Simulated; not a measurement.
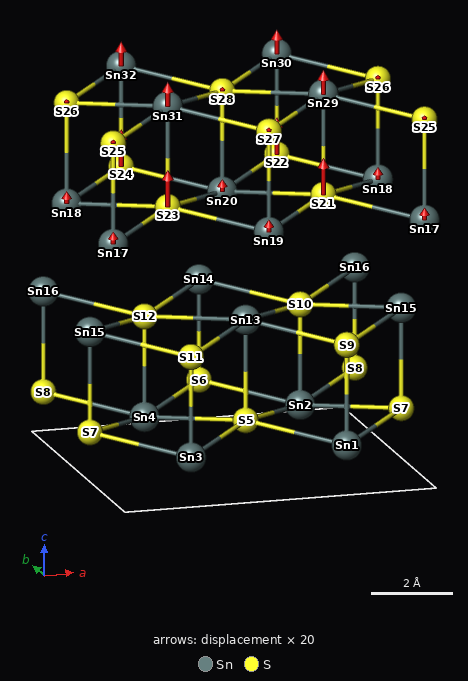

A constrained relaxation of a slab of composition SnS (cut from the Cmcm phase). The starting structure is drawn; red arrows show the displacements, 20 times their true length.

A ball-and-stick model of the cell of the calculation, outlined in the plane, without the vacuum, seen slightly off an axis.

Case: clean slab, lower planes held. The slab is the (0 1 0) face of SnS. 16 atoms are held fixed.

The calculation used DFT PBE+D3(BJ), scalar-relativistic, plane waves, PAW. Set-up: plane-wave cutoff 420 eV; k-point mesh 2 × 2 × 1; occupations gaussian; smearing width 0.05 eV; no spin polarisation; dipole correction; atoms relaxed in a fixed cell; force threshold 0.03 eV/Å; at most 70 steps.

Question: Atoms of which element are displaced furthest, and by how much?

Answer: Sulfur: up to 0.048 Å, against 0.032 Å for tin.

Question: What happened in the run?

Answer: The largest moves, 0.048 Å, are those of S21, S22, S23 and S24. S21 goes along the normal (+c). Largest moves by element: S 0.048 Å, Sn 0.032 Å. The lattice vectors keep their values. Some distances before and after: S21–Sn29 2.598 → 2.582 Å, Sn17–S25 2.598 → 2.587 Å. After 2 geometry steps the energy has fallen by 7.2 meV per cell of the calculation. The largest force component left free by the constraints goes from 0.11 to 0.015 eV/Å. Cost: 2.1 min on 4 threads of Arm Neoverse V1, on a shared host, peak memory 5.6 GiB.
